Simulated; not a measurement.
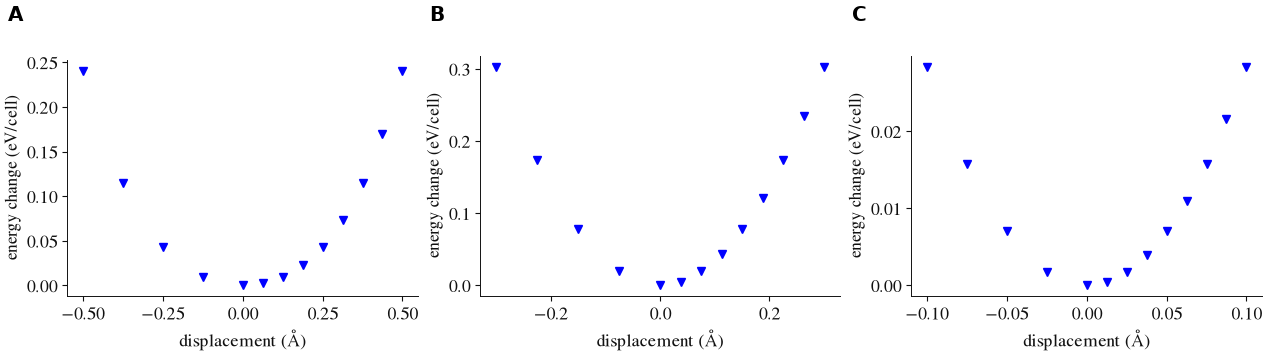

Each panel shows the energy change against displacement for one of these solids: Ca₃PbO, Pm-3m (No. 221), 22.8 Å³/atom, moved element Ca, direction [-0.70711, -0.70711, 0.0]; HfRu, Pm-3m (No. 221), 16.8 Å³/atom, moved element Ru, direction [-1.0, 0.0, 0.0]; PbF₂, Fm-3m (No. 225), 17.5 Å³/atom, moved element F, direction [0.0, 0.0, -1.0].

Computed with an electronic-structure code: all atoms of one element of a crystal moved along a line, all else fixed, by plane-wave density functional theory with PAW datasets, free energies less that of the undisturbed cell, pressure positive in compression; scalar-relativistic. Level: r2SCAN, no spin polarisation.

Q: Match the panels to the solids.

A: A is PbF₂ (energy change from 0.0000 eV/cell to 0.2408 eV/cell); B is HfRu (energy change from 0.0000 eV/cell to 0.3033 eV/cell); C is Ca₃PbO (energy change from 0.0000 eV/cell to 0.0284 eV/cell).

For Ca₃PbO, limits of the calculation: reference crystal is not relaxed.

For HfRu, limits of the calculation: reference crystal is not relaxed.

For PbF₂, limits of the calculation: reference crystal is not relaxed.

Time and hardware: 26 of the runs behind this (r2SCAN single point; inputs of 2 to 5 atoms) took 4.9 to 84 s of wall time each (median 28 s), on one thread of various AMD EPYC, Arm Neoverse and Intel Xeon processors. The hosts were shared, and the program was a development build.
